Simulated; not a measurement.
**CuB16N16 (charge +1): nudged elastic band (part 3 of 3)**

The same run, continued: CuB16N16 (defect cell, 33 atoms in the cell, total charge +1); DFT PBE+D3(BJ), scalar-relativistic, plane waves, PAW, no spin polarisation; cutoff 420 eV, 2×2×2 k-mesh, Gaussian smearing of 0.02 eV. The structure derives from a Materials Project entry. It belongs to a series of runs on one base structure; here: climbing-image band for the jump of Cu by 1.91 A.

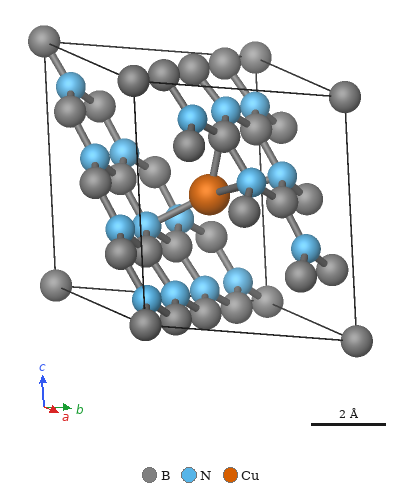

**Figure 1.** The input geometry (ball-and-stick view of the cell of the calculation, seen slightly off an axis). An atom can appear more than once, as a periodic image.

**Output, continued**
```
  k-point 3: bands = ["-105.0263", "-62.6357", "-62.4001", "-62.2963", "-11.9497", "-11.6342", "-11.2246", "-11.0838", "-10.3216", "-10.1419", "-10.0773", "-9.9222", "-9.6827", "-9.6058", "-9.1222", "-9.1124", "-8.8783", "-8.8546", "-8.4821", "-8.4094", "-2.9700", "-2.8515", "-2.6661", "-2.6227", "-2.5965", "-2.4689", "-2.1337", "-1.9087", "-1.0106", "-0.9955", "-0.8569", "-0.8310", "-0.7394", "-0.7383", "-0.3940", "0.6557", "0.6965", "0.8237", "0.8703", "0.9319", "1.2675", "1.3113", "1.4459", "1.4491", "1.5166", "1.5430", "1.6552", "1.6867", "1.7952", "1.9143", "2.0536", "2.2567", "2.6372", "2.7335", "2.9310", "3.1020", "3.2001", "3.4049", "3.4316", "3.5900", "3.7189", "3.8386", "3.9558", "4.0100", "4.5331", "4.6710", "4.8723", "5.0244", "5.1056", "5.3378", "5.4276", "5.7387", "5.8813", "10.0563", "10.2751", "10.4323", "10.5523", "10.7639", "11.0045", "11.2211", "11.3037", "12.2298", "12.6218", "12.8636", "12.9590", "13.0614", "13.2752", "13.6020", "14.1085", "14.5525", "15.2916", "15.4414", "15.5914", "15.6958", "15.9073", "16.2800", "16.5053", "16.6712", "16.7503", "16.8083", "16.9643", "17.0852", "17.1614", "17.1917", "17.3220", "17.3445"]
this run last wrote the band of iteration 8 to [file]; this run last wrote the band within `neb.f_tol` of iteration 7 to [file]
--- NEB band (7 images, 8 band iterations, 277 SCF iterations) ---
  forward barrier  = 0.169754 eV
  backward barrier = 0.169753 eV
  lagrangian_above_aufbau_ev (what the smearing adds, to first order; not taken off the barriers): saddle image +0.000000 eV, end points +0.000000 and +0.000000 eV
  climbing image's point = of an order that was not read
  energies are F+E_penalty+E_count in eV, relative to image 0
  image     s (Å)  Δ vs image 0  max|band force component| (eV/Å)
      0    0.0000      0.000000                                 —
      1    0.3553      0.032608                          2.879e-2
      2    0.7106      0.115983                          4.140e-2
  *   3    1.0712      0.169754                          2.833e-2
      4    1.4323      0.115894                          4.998e-2
      5    1.7876      0.032489                          3.084e-2
      6    2.1430      0.000000                                 —
  climbing-image geometry (image 3):
  cell:  # Å, volume = 286.7426 Å³
    - [-5.0122276282, 2.8938109704, 3.2948837601]
    - [0.0, -5.7876219408, 3.29488376]
    - [5.0122276282, 2.8938109704, 3.2948837601]
  atoms:
    - { symbol: B, position: [0.24412310755974004, 0.7457770310946341, 0.9935675656829108] }
    - { symbol: B, position: [0.4957916207037773, 0.4918008712308476, 0.9922551353247259] }
    - { symbol: B, position: [0.7508135738507787, 0.24861696614800433, 0.99861383262904] }
    - { symbol: B, position: [0.9949912453762786, 0.7454853162855777, 0.24374394278501033] }
    - { symbol: B, position: [1.001221564937557, 1.0001192432906527, 0.9997916440131271] }
    - { symbol: B, position: [0.21277549635349224, 0.46606285862413954, 0.21606025257076955] }
    - { symbol: B, position: [0.4957924748870975, 0.24225882652865321, 0.24179838353233846] }
    - { symbol: B, position: [0.7779963439070994, 0.7703664683435243, 0.5203632483591665] }
    - { symbol: B, position: [0.7622543800627272, 1.0111616553574412, 0.2592243719485309] }
    - { symbol: B, position: [0.9949915379537773, 0.4937472691618605, 0.49548252885393607] }
    - { symbol: B, position: [0.24412391840902106, 0.24357154188422642, 0.49577497856308983] }
    - { symbol: B, position: [0.5157516811054605, 0.764596866730425, 0.7699470616342885] }
    - { symbol: B, position: [0.515751182423763, 1.019949495077104, 0.5145932079168803] }
    - { symbol: B, position: [0.7622546459011728, 0.5092280470062014, 0.7611590552796602] }
    - { symbol: B, position: [1.0012216247060473, 0.2497948194861681, 0.7501162671266991] }
    - { symbol: B, position: [0.2574714298317222, 1.0071426646329622, 0.7571396549734777] }
    - { symbol: N, position: [0.5941674947264838, 0.09407914600757045, 0.3419813738984723] }
    - { symbol: N, position: [0.8495981205307853, 0.8474126426228255, 0.34590268992175155] }
    - { symbol: N, position: [0.05968062555722603, 0.5621714663694481, 0.31216872322036987] }
    - { symbol: N, position: [0.34154113604219527, 0.09166325117356222, 0.5907309644850409] }
    - { symbol: N, position: [0.31764686292367017, 0.3171834189973984, 0.316624044623647] }
    - { symbol: N, position: [0.6091766527618775, 0.8581721847273782, 0.6081692976480578] }
    - { symbol: N, position: [0.8495978766183327, 0.595905759857543, 0.5974095406409783] }
    - { symbol: N, position: [0.08570666546347736, 0.08438677271591666, 0.8343837691534919] }
    - { symbol: N, position: [0.07839631501626329, 0.32728712282825057, 0.5774663242116947] }
    - { symbol: N, position: [0.34153965974293005, 0.8407322988730616, 0.8416585040398796] }
    - { symbol: N, position: [0.5941668351415164, 0.5919841673462092, 0.8440756352850002] }
    - { symbol: N, position: [0.8364256871863964, 0.0849518243511363, 0.08469167692362795] }
    - { symbol: N, position: [0.8364253059450143, 0.3346945151182958, 0.8349484345099167] }
    - { symbol: N, position: [0.07839572909206854, 0.8274686822956909, 0.0772834589966892] }
    - { symbol: N, position: [0.3176453223155226, 0.5666254028884024, 0.06717917992325523] }
    - { symbol: N, position: [0.5760405326688992, 0.32387875691084567, 0.07387568221957053] }
    - { symbol: Cu, position: [0.4559018528978314, 0.6444464512840449, 0.394443962954907] }
```

**The last band as extended XYZ (Å, eV, eV/Å)**
```
33
Lattice="-5.0122 2.8938 3.2949 0.0000 -5.7876 3.2949 5.0122 2.8938 3.2949" Properties=species:S:1:pos:R:3:forces:R:3 image=0 energy=-15313.73049
B     3.7627   -0.7297    6.5854    0.0013  -0.0088  -0.0001
B     2.5103    1.4499    6.5661   -0.0031   0.0016  -0.0020
B     1.2499    3.6210    6.5890   -0.0023   0.0053   0.0005
B    -3.7627   -0.7298    6.5857   -0.0008  -0.0082  -0.0001
B     0.0000   -0.0002    9.8906   -0.0002  -0.0012  -0.0004
B     0.0000   -1.4799    3.1158    0.0004   0.0017   0.0004
B    -1.2788    0.7408    3.1606   -0.0007   0.0007   0.0005
B    -1.2869   -0.7258    6.8051    0.0028  -0.0083  -0.0036
B    -2.5131   -2.8937    6.6202   -0.0032   0.0008   0.0015
B    -2.5103    1.4499    6.5664    0.0022   0.0010  -0.0021
B     1.2788    0.7408    3.1610    0.0003   0.0000   0.0002
B     1.2869   -0.7257    6.8045   -0.0031  -0.0081  -0.0032
B     0.0000   -2.9068    6.6150   -0.0008   0.0063  -0.0027
B     0.0001    1.4695    6.7582    0.0001   0.0024  -0.0018
B    -1.2499    3.6210    6.5892    0.0024   0.0054   0.0006
B     2.5130   -2.8937    6.6200    0.0041   0.0007   0.0015
N    -1.2547    2.1776    3.2528    0.0030   0.0004   0.0003
N    -2.5165   -1.4511    6.6994    0.0011   0.0044   0.0028
N     1.2622   -2.1798    3.1786    0.0016   0.0015  -0.0003
N     1.2547    2.1776    3.2529   -0.0024   0.0005   0.0002
N     0.0000    0.0036    3.1052   -0.0002  -0.0019  -0.0024
N     0.0000   -1.4444    6.7640    0.0000   0.0048   0.0016
N    -1.2587    0.7300    6.7531   -0.0006   0.0017   0.0025
N     3.7599    2.1704    3.2890   -0.0028  -0.0020  -0.0025
N     2.5113   -0.0005    3.2139   -0.0021  -0.0042   0.0008
N     2.5164   -1.4510    6.6987   -0.0008   0.0043   0.0030
N     1.2588    0.7300    6.7529    0.0007   0.0014   0.0026
N    -3.7599    2.1704    3.2890    0.0023  -0.0021  -0.0025
N     0.0000    2.8990    6.6454    0.0000  -0.0028   0.0033
N     0.0000   -4.3424    3.2799   -0.0003   0.0075   0.0009
N    -1.2621   -2.1798    3.1783   -0.0019   0.0013  -0.0003
N    -2.5113   -0.0004    3.2135    0.0023  -0.0047   0.0009
Cu   -0.0013   -0.3444    5.0219    0.0008  -0.0012   0.0002
33
Lattice="-5.0122 2.8938 3.2949 0.0000 -5.7876 3.2949 5.0122 2.8938 3.2949" Properties=species:S:1:pos:R:3:forces:R:3 image=3 energy=-15313.56073
B     3.7564   -0.7346    6.5353    0.0012   0.0034   0.0011
B     2.4884    1.4598    6.5234   -0.0033  -0.0063  -0.0145
B     1.2420    3.6236    6.5833    0.0000   0.0000   0.0065
B    -3.7654   -0.7299    6.5378    0.0023  -0.0015  -0.0004
B    -0.0072    0.0022    9.8884   -0.0010   0.0022   0.0043
B     0.0165   -1.4564    2.9486   -0.0161   0.0093   0.0065
B    -1.2731    0.7323    3.2285    0.0039   0.0060  -0.0145
B    -1.2913   -0.7014    6.8162    0.0033  -0.0019   0.0072
B    -2.5213   -2.8963    6.6973    0.0042   0.0004  -0.0021
B    -2.5037    1.4555    6.5378    0.0025  -0.0013  -0.0004
B     1.2613    0.7314    3.2404   -0.0023  -0.0027   0.0012
B     1.2741   -0.7046    6.7555    0.0041   0.0050   0.0033
B    -0.0058   -2.9215    6.7555   -0.0022  -0.0061   0.0035
B    -0.0055    1.4613    6.6973    0.0017  -0.0039  -0.0022
B    -1.2586    3.6223    6.5935   -0.0024  -0.0002   0.0043
B     2.5045   -2.8929    6.6614   -0.0012   0.0007   0.0030
N    -1.2640    2.1645    3.3945   -0.0009   0.0007   0.0062
N    -2.5246   -1.4450    6.7312   -0.0063   0.0000  -0.0012
N     1.2655   -2.1776    3.0775   -0.0034   0.0019   0.0143
N     1.2490    2.1673    3.3737    0.0001   0.0016   0.0023
N    -0.0051   -0.0003    3.1349    0.0051  -0.0056  -0.0079
N    -0.0050   -1.4440    6.8386    0.0035  -0.0021   0.0092
N    -1.2640    0.7385    6.7312   -0.0031   0.0055  -0.0012
N     3.7525    2.1742    3.3096    0.0006  -0.0003  -0.0065
N     2.5015    0.0037    3.2394    0.0018   0.0021  -0.0004
N     2.5067   -1.4419    6.6686   -0.0013  -0.0009   0.0025
N     1.2526    0.7358    6.6894   -0.0010   0.0005   0.0063
N    -3.7679    2.1739    3.3149   -0.0013  -0.0018  -0.0037
N    -0.0074    2.8996    6.6098    0.0009   0.0021  -0.0036
N    -0.0056   -4.3386    3.2394   -0.0009  -0.0026  -0.0004
N    -1.2554   -2.1658    3.1349    0.0074  -0.0016  -0.0078
N    -2.5170    0.0062    3.2085   -0.0020   0.0012   0.0136
Cu   -0.3080   -1.2691    4.9252    0.0061  -0.0035  -0.0283
33
Lattice="-5.0122 2.8938 3.2949 0.0000 -5.7876 3.2949 5.0122 2.8938 3.2949" Properties=species:S:1:pos:R:3:forces:R:3 image=6 energy=-15313.73049
B     3.7570   -0.7544    6.4555   -0.0002  -0.0010   0.0005
B     2.4783    1.4606    6.4559   -0.0002   0.0003   0.0002
B     1.2483    3.6181    6.5892   -0.0059  -0.0006   0.0006
B    -3.7639   -0.7213    6.5661    0.0002  -0.0035  -0.0020
B    -0.0016   -0.0046    9.8839   -0.0034  -0.0047   0.0005
B     0.0286   -1.4304    3.1158   -0.0017  -0.0005   0.0004
B    -1.2536    0.7183    3.2716   -0.0020   0.0014  -0.0021
B    -1.2680   -0.6931    6.8045    0.0085   0.0013  -0.0032
B    -2.5257   -2.9051    6.7582   -0.0022  -0.0012  -0.0018
B    -2.5024    1.4531    6.5854    0.0070   0.0055  -0.0001
B     1.2603    0.7235    3.2908    0.0075   0.0034  -0.0001
B     1.2643   -0.7170    6.6150   -0.0050  -0.0039  -0.0027
B     0.0189   -2.9219    6.8051    0.0058   0.0066  -0.0036
B    -0.0036    1.4528    6.6200   -0.0027   0.0031   0.0015
B    -1.2529    3.6174    6.5957    0.0011   0.0005  -0.0004
B     2.5095   -2.8999    6.6202    0.0009  -0.0032   0.0015
N    -1.2559    2.1622    3.4582   -0.0012  -0.0013   0.0025
N    -2.5147   -1.4453    6.7529   -0.0015  -0.0001   0.0026
N     1.2657   -2.1735    3.1783   -0.0002  -0.0022  -0.0003
N     1.2618    2.1634    3.4045   -0.0043  -0.0013   0.0028
N     0.0036    0.0126    3.1786   -0.0021   0.0007  -0.0003
N    -0.0022   -1.4482    6.7640   -0.0041  -0.0023   0.0016
N    -1.2547    0.7345    6.6987   -0.0033  -0.0028   0.0030
N     3.7595    2.1697    3.2890    0.0007   0.0031  -0.0025
N     2.5075    0.0008    3.2799   -0.0063  -0.0040   0.0009
N     2.5006   -1.4520    6.5477   -0.0018   0.0024   0.0003
N     1.2459    0.7213    6.5478    0.0007  -0.0023   0.0001
N    -3.7637    2.1678    3.3505    0.0025   0.0014   0.0033
N    -0.0004    2.8945    6.5838    0.0031  -0.0014  -0.0025
N     0.0030   -4.3450    3.2135    0.0030   0.0044   0.0009
N    -1.2561   -2.1721    3.1052    0.0018   0.0008  -0.0024
N    -2.5083    0.0048    3.2139    0.0047   0.0003   0.0008
Cu   -0.9541   -1.9993    5.0219    0.0007   0.0013   0.0002
```

Time and hardware: a run of the PBE+D3(BJ) path search behind this (33 atoms in its input) took 1.8 min of wall time on 4 threads of AMD EPYC 9R14 (Zen 4), with a peak memory of 1.6 GiB. Command: `dft run input.yaml --threads 4 --pin off --max-ram 8192MiB --backend cpu --events-out ev --progress --plain --runs-dir out`. The host was shared with other jobs. The program was a development build.
